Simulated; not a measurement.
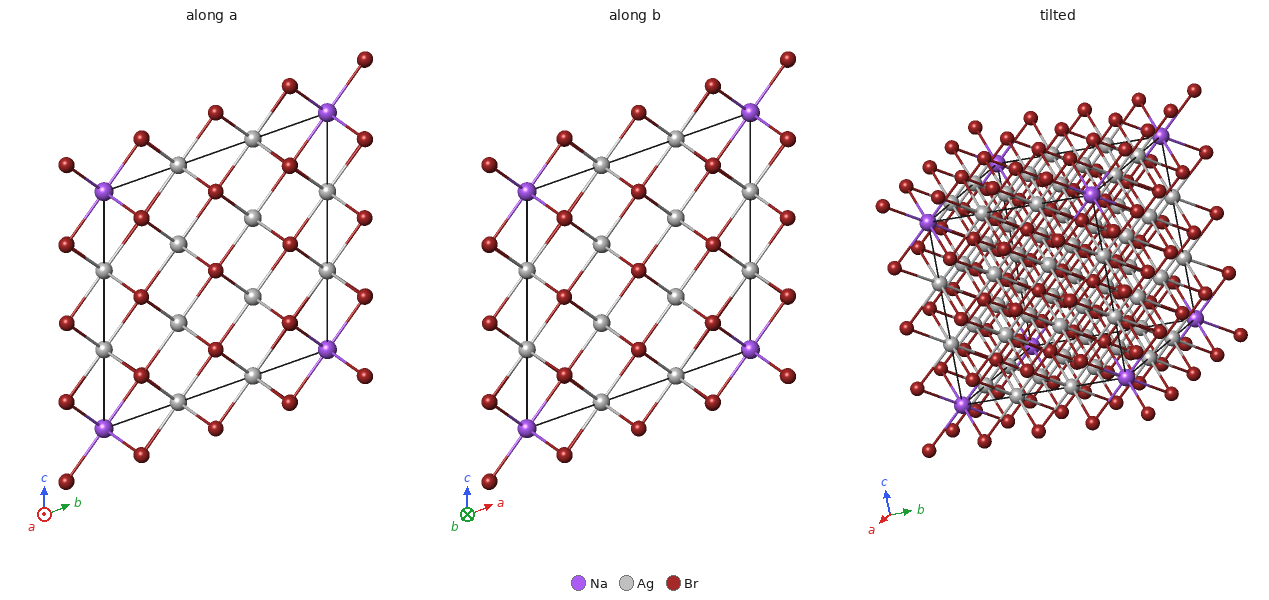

A ball-and-stick rendering, viewed along the a axis, along the b axis and slightly off an axis. The box is the simulation cell; atoms on or close to its faces, edges and corners are drawn wherever they repeat. A few atoms beyond the faces are included.

Contacts drawn as bonds: Ag–Br up to 3.44 Å, Br–Na up to 3.71 Å (cut-off distances).

The composition is NaAg26Br27.

Q: What does the coordination shell of Ag look like?

A: Six Br in an octahedral arrangement.

Q: What surrounds each Na atom?

A: Each Na has six Br in an octahedral arrangement.

Q: In how many dimensions do the bonds extend?

A: The bonds build a three-dimensional framework.

Origin of the cell: a structure listed in the Materials Project, repeated into a supercell with a point defect put in. The atoms were relaxed in a fixed cell with the program, DFT, PBE, plane-wave PAW, scalar-relativistic.

Run time: the run behind this (54 atoms in its input) took 69 s of wall time on 4 threads of Intel Xeon Platinum 8375C (Ice Lake). The host was shared, and the program was a development build.
